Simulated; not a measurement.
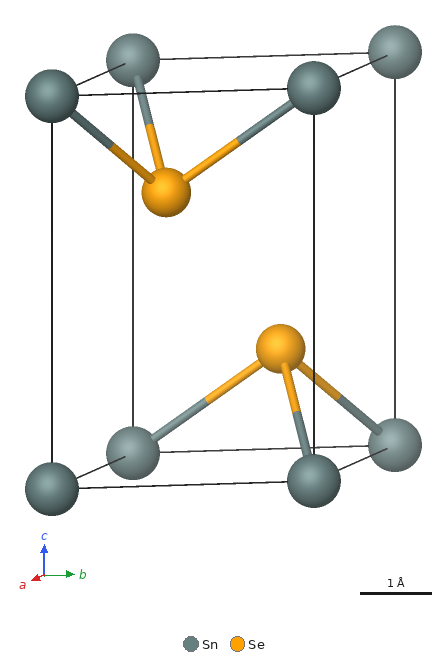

Phonons of crystalline SnSe2 relaxed at 3 GPa, at the zone centre. Style: ball-and-stick. Shown: the cell of the calculation, slightly off an axis.

Method: DFT PBE+D3(BJ), scalar-relativistic, plane waves, PAW. Set-up: plane-wave cutoff 420 eV; k-point mesh 12 × 12 × 8; occupations fermi dirac; smearing width 0.15 eV; target pressure 3 GPa; no spin polarisation.

The frequencies depend somewhat on the k-mesh and the smearing.

Which optical modes does it have, at what frequencies, and is it stable there?

The calculation's cell holds 3 atoms, so there are 6 optical modes, in 4 levels. The optical modes span E_g + E_u + A₁g + A₂u. No level is unstable.

```
level  symmetry  frequency (cm⁻¹)         activity
    1       E_g               139     Raman-active
    2       E_u               148  infrared-active
    3       A₁g               172     Raman-active
    4       A₂u               237  infrared-active
```

In this calculation the crystal has no gap, so free carriers would screen its infrared response.

The displacement patterns (one member of each degenerate set):

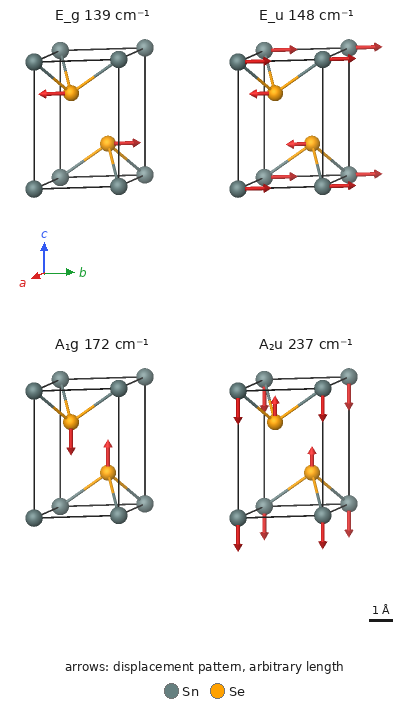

Cost: the PBE+D3(BJ) phonon run behind this took 4.6 min on one thread of Intel Xeon Platinum 8375C (Ice Lake), with a peak memory of 2 GiB. Launch command: `dft run input.yaml --threads 1 --pin off --max-ram 3072MiB --backend cpu --events-out ev --progress --plain --runs-dir out`. The host was shared, and the program was a development build.
